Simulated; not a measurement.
## Single-point calculation, with input and output: ZnSe (part 2 of 2)

ZnSe (slab, 16 atoms in the cell); DFT PBE, scalar-relativistic, plane waves, PAW, no spin polarisation; cutoff 420 eV, 2×2×1 k-mesh, Gaussian smearing of 0.05 eV. The structure derives from an entry of the Crystallography Open Database. It belongs to a series of runs on one base structure; here: the slab at its places in the relaxed adsorbed structure.

Geometry of the input (Å; fractional positions):
```
8.1060  0.0000  0.0000
-4.0530  7.0200  0.0000
0.0000  0.0000  24.8387
Se 0.5000  0.0000  0.3221
Se 0.5000  0.5000  0.3221
Se 0.0000  0.0000  0.3221
Se -0.0000  0.5000  0.3221
Zn 0.1667  0.8333  0.3554
Zn 0.1667  0.3333  0.3554
Zn 0.6667  0.8333  0.3554
Zn 0.6667  0.3333  0.3554
Se 0.6472  0.8237  0.4669
Se 0.6656  0.3331  0.4618
Se 0.1752  0.8239  0.4671
Se 0.1751  0.3526  0.4671
Zn 0.3326  0.6672  0.4135
Zn 0.3197  0.1606  0.4537
Zn 0.8387  0.6787  0.4533
Zn 0.8385  0.1605  0.4533
```

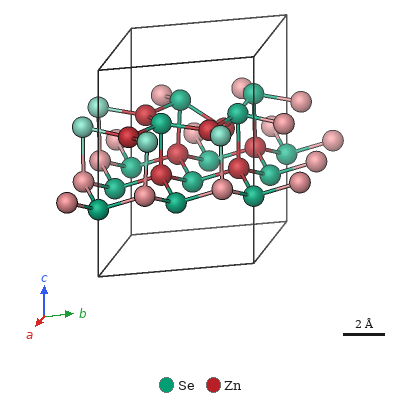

Fig. 1: The structure (ball-and-stick view of the cell of the calculation, with the vacuum cut short, seen slightly off an axis; neighbours outside the cell are drawn fainter). An atom can appear more than once, as a periodic image.

Output, continued
```
  k-point 1: bands = ["-49.7918", "-49.7918", "-49.7675", "-49.7671", "-49.7641", "-49.7637", "-49.7622", "-49.7618", "-49.7478", "-49.7477", "-49.7389", "-49.7370", "-49.7340", "-49.7321", "-49.7302", "-49.7268", "-49.7250", "-49.7230", "-49.7200", "-49.7182", "-48.7571", "-48.7567", "-48.7530", "-48.7526", "-48.7441", "-48.7436", "-48.7220", "-48.7176", "-48.7085", "-48.6981", "-48.6938", "-48.6937", "-48.6893", "-48.6854", "-48.6807", "-48.5974", "-48.5974", "-48.5583", "-48.5582", "-48.5464", "-15.4800", "-15.4416", "-15.1601", "-15.1339", "-14.2318", "-14.1691", "-13.9482", "-13.8453", "-9.6589", "-9.6170", "-9.6138", "-9.5555", "-9.5375", "-9.5150", "-9.4902", "-9.4807", "-9.4378", "-9.4347", "-9.4233", "-9.4086", "-9.3905", "-9.3655", "-9.3384", "-9.3380", "-9.3340", "-9.2618", "-9.1939", "-9.1928", "-8.7745", "-8.6307", "-8.6146", "-8.6097", "-8.5718", "-8.5545", "-8.5170", "-8.5036", "-8.4934", "-8.4721", "-8.4581", "-8.4443", "-8.4251", "-8.4238", "-8.4072", "-8.3769", "-8.3240", "-8.3155", "-8.2810", "-8.2634", "-7.2978", "-7.2805", "-6.6590", "-6.4351", "-6.4260", "-6.2084", "-5.9286", "-5.6742", "-5.6422", "-5.4541", "-4.4926", "-4.4748", "-4.3513", "-4.2773", "-4.2567", "-4.2336", "-4.1705", "-4.0569", "-3.1616", "-3.0440", "-3.0168", "-2.9412", "-2.8864", "-2.8467", "-0.5450", "0.1077", "0.4378", "0.5994", "0.7411", "1.0717", "1.3865", "1.4971", "1.7072", "1.8374", "2.1750", "2.7150", "2.7662", "3.0155", "3.0289", "3.1202", "3.3429", "3.5872", "3.6569", "3.7769", "3.8798", "3.9039", "4.0689"]
  k-point 2: bands = ["-49.7918", "-49.7918", "-49.7675", "-49.7671", "-49.7641", "-49.7637", "-49.7622", "-49.7618", "-49.7478", "-49.7477", "-49.7389", "-49.7370", "-49.7340", "-49.7321", "-49.7302", "-49.7268", "-49.7250", "-49.7230", "-49.7200", "-49.7182", "-48.7571", "-48.7567", "-48.7530", "-48.7526", "-48.7441", "-48.7436", "-48.7220", "-48.7176", "-48.7085", "-48.6981", "-48.6938", "-48.6937", "-48.6893", "-48.6854", "-48.6807", "-48.5974", "-48.5974", "-48.5583", "-48.5582", "-48.5464", "-15.4816", "-15.4399", "-15.1638", "-15.1301", "-14.2299", "-14.1718", "-13.9465", "-13.8463", "-9.6588", "-9.6173", "-9.6142", "-9.5553", "-9.5368", "-9.5160", "-9.4898", "-9.4807", "-9.4384", "-9.4351", "-9.4232", "-9.4082", "-9.3898", "-9.3646", "-9.3390", "-9.3380", "-9.3345", "-9.2620", "-9.1938", "-9.1928", "-8.7741", "-8.6309", "-8.6150", "-8.6099", "-8.5717", "-8.5543", "-8.5175", "-8.5030", "-8.4937", "-8.4714", "-8.4583", "-8.4440", "-8.4256", "-8.4235", "-8.4079", "-8.3766", "-8.3239", "-8.3155", "-8.2808", "-8.2638", "-7.2959", "-7.2826", "-6.6612", "-6.4322", "-6.4255", "-6.2116", "-5.9261", "-5.6694", "-5.6409", "-5.4585", "-4.4922", "-4.4737", "-4.3522", "-4.2775", "-4.2556", "-4.2343", "-4.1741", "-4.0537", "-3.1609", "-3.0445", "-3.0162", "-2.9427", "-2.8850", "-2.8481", "-0.5442", "0.1030", "0.4423", "0.5915", "0.7484", "1.0693", "1.3800", "1.4914", "1.7068", "1.8378", "2.1840", "2.7157", "2.7657", "3.0168", "3.0287", "3.1151", "3.3522", "3.5885", "3.6611", "3.7730", "3.8763", "3.9045", "4.0690"]
  k-point 3: bands = ["-49.7918", "-49.7918", "-49.7675", "-49.7671", "-49.7641", "-49.7637", "-49.7622", "-49.7618", "-49.7478", "-49.7477", "-49.7389", "-49.7370", "-49.7340", "-49.7321", "-49.7302", "-49.7268", "-49.7250", "-49.7230", "-49.7200", "-49.7182", "-48.7571", "-48.7567", "-48.7530", "-48.7526", "-48.7441", "-48.7436", "-48.7220", "-48.7176", "-48.7085", "-48.6981", "-48.6938", "-48.6937", "-48.6893", "-48.6854", "-48.6807", "-48.5974", "-48.5974", "-48.5583", "-48.5582", "-48.5464", "-15.4822", "-15.4384", "-15.1652", "-15.1298", "-14.2356", "-14.1630", "-13.9526", "-13.8432", "-9.6585", "-9.6172", "-9.6149", "-9.5548", "-9.5376", "-9.5175", "-9.4876", "-9.4824", "-9.4385", "-9.4353", "-9.4224", "-9.4085", "-9.3881", "-9.3635", "-9.3392", "-9.3384", "-9.3351", "-9.2622", "-9.1932", "-9.1929", "-8.7755", "-8.6308", "-8.6146", "-8.6087", "-8.5696", "-8.5549", "-8.5144", "-8.5077", "-8.4915", "-8.4765", "-8.4571", "-8.4439", "-8.4260", "-8.4227", "-8.4048", "-8.3775", "-8.3238", "-8.3157", "-8.2815", "-8.2639", "-7.2942", "-7.2824", "-6.6624", "-6.4340", "-6.4226", "-6.2074", "-5.9345", "-5.6736", "-5.6426", "-5.4554", "-4.4894", "-4.4715", "-4.3515", "-4.2785", "-4.2582", "-4.2341", "-4.1729", "-4.0537", "-3.1635", "-3.0417", "-3.0200", "-2.9384", "-2.8891", "-2.8436", "-0.5453", "0.1054", "0.4337", "0.5990", "0.7344", "1.0719", "1.3922", "1.5013", "1.7144", "1.8365", "2.1762", "2.7162", "2.7675", "3.0170", "3.0235", "3.1220", "3.3483", "3.5852", "3.6544", "3.7760", "3.8774", "3.9053", "4.0690"]
```

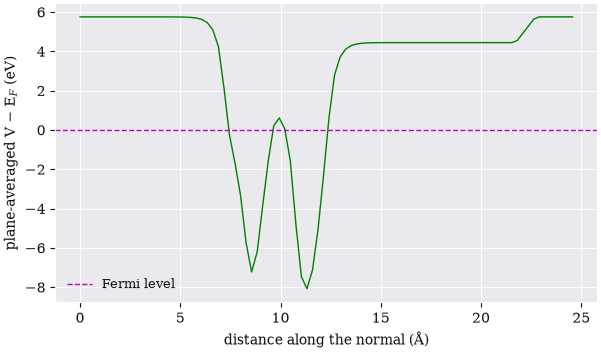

Fig. 2: Plane average of the electrostatic potential energy of an electron across the cell, from the Fermi level. The vacuum level lies 4.44 eV above the Fermi level on the upper side and 5.75 eV on the lower.

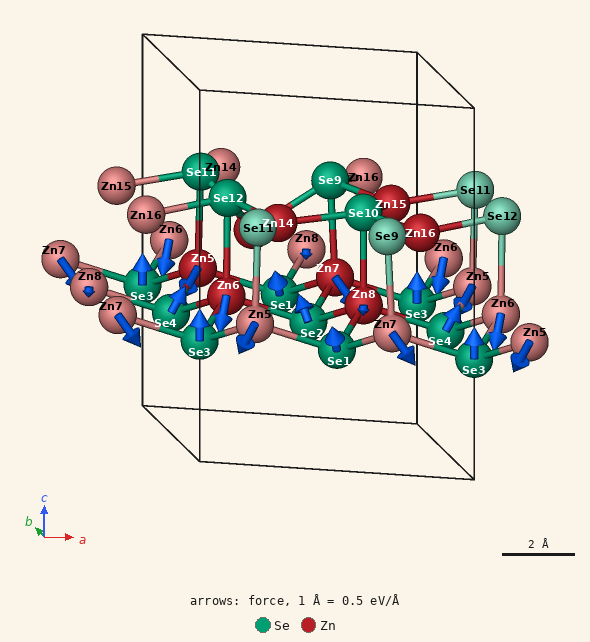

Fig. 3: Forces on the atoms as blue arrows (ball-and-stick view of the cell of the calculation, with the vacuum cut short, seen slightly off an axis; neighbours outside the cell are drawn fainter; atoms are numbered from 1 in the order of the input); the smallest are left out. The largest act on Zn5 (0.60 eV/Å); Zn6, Zn7 (0.58 eV/Å); Se3 (0.46 eV/Å); Se1, Se4 (0.44 eV/Å), among others. The geometry is not a stationary point of this energy.

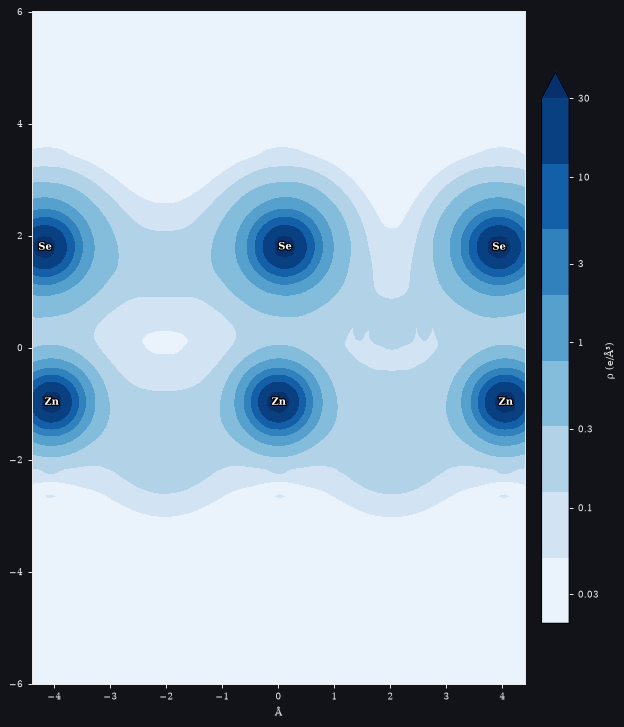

Fig. 4: Valence pseudo-density on the (11̄0) plane of the calculation cell, a cut from vacuum to vacuum. The section cuts through Zn and Se sites. Zn–Se (2.77 Å): the density is about 0.27 e/Å³ at the midpoint, with its minimum of 0.22 e/Å³ about 1.1 Å from Zn. The density dies away to nearly zero in the vacuum. The fields are those of the smooth PAW valence density.

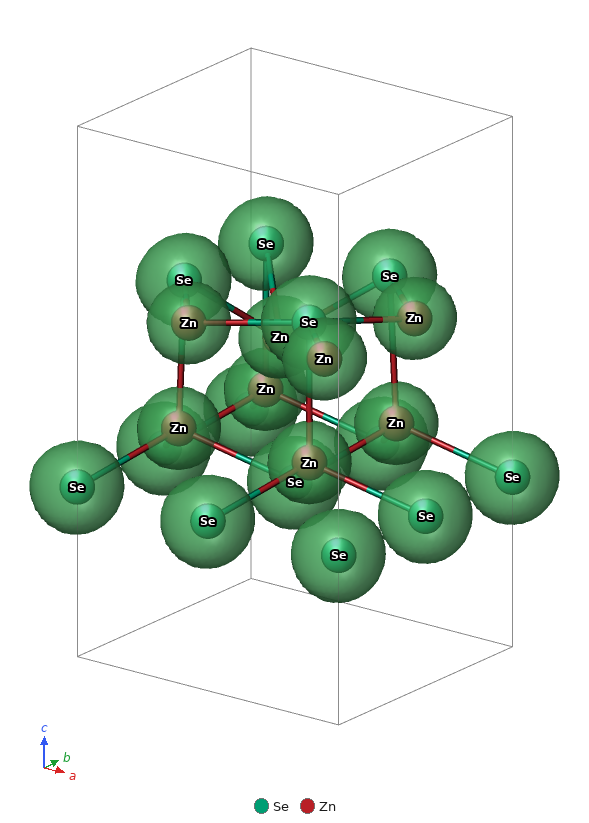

Fig. 5: Isosurface of the valence charge density (pseudo) at 0.8 e/Å³ (green), seen slightly off an axis. Sticks mark near contacts. At this value the density breaks into separate islands; it holds about 75 % of the electrons treated as valence. It is pinched off along the Zn–Se (2.39 Å), Zn–Se (2.43 Å), Zn–Se (2.48 Å) and Zn–Se (2.57 Å) contacts. On the grid the lowest density along these lines, outside the cores, is 0.48 e/Å³ (Zn–Se, 2.39 Å), 0.44 e/Å³ (Zn–Se, 2.43 Å), 0.41 e/Å³ (Zn–Se, 2.48 Å) and 0.34 e/Å³ (Zn–Se, 2.57 Å).

Results in brief

- outcome: converged
- electrons treated: 224
- free energy: −70312.4438 eV
- vacuum level above the Fermi level, top face: 4.44 eV
- vacuum level above the Fermi level, bottom face: 5.75 eV
- Fermi energy: −1.887 eV
- gap on the k-point mesh: 0.83 eV
- vacuum level above the Fermi level (upper face): 4.44 eV
- largest force (length of the vector): 0.596 eV/Å
- wall time: 16 s (CPU time 63 s)
- peak memory: 3.7 GiB

Hardware: 4 threads of Arm Neoverse V1. The host was shared, and the program was a development build.
